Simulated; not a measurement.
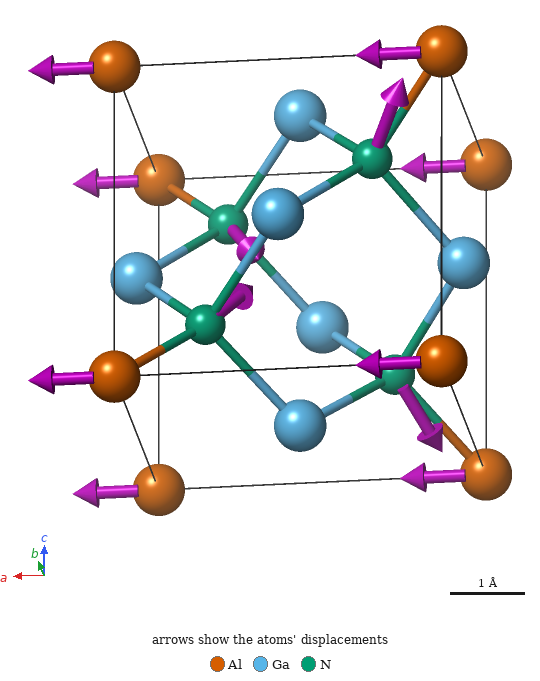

Normal modes of a crystal of AlGa3N4, space group P-43m (No. 215), at the zone centre. The optical levels lie at 189 (×3), 232 (×3), 409 (×3), 559 (×3), 594 (×3), 651 (×3), 671 (×2), 692 cm⁻¹. One mode is drawn. Displacements are drawn as purple arrows; their common scale and sign are arbitrary. Style: ball-and-stick. Shown: the cell of the calculation, from a free direction.

These are results of an electronic-structure code, DFT PBEsol, scalar-relativistic, plane waves, PAW, not measurements. Set-up: plane-wave cutoff 420 eV; k-point mesh 6 × 6 × 6; occupations fixed; no spin polarisation.

Frequencies are those without the non-analytic (LO–TO) term.

Which of these frequencies is the drawn mode's?

The level at 651 cm⁻¹. This is the T₂ mode (triply degenerate; one member of the set is drawn), optical level 6 of 8, counted from below, infrared- and Raman-active by symmetry. The Ga atoms hardly move; it stretches short Al–N bonds (1.90 Å); the kinetic energy is shared as N 75 %, Al 25 %. Its infrared intensity is 35 (D/Å)²/amu for the set.

Timing: a run of the PBEsol phonon calculation behind this took 5.2 min of wall time on 2 threads of Intel Xeon at 2.5 GHz (Skylake/Cascade Lake), with a peak memory of 1.9 GiB. The host was shared, and the program was a development build.
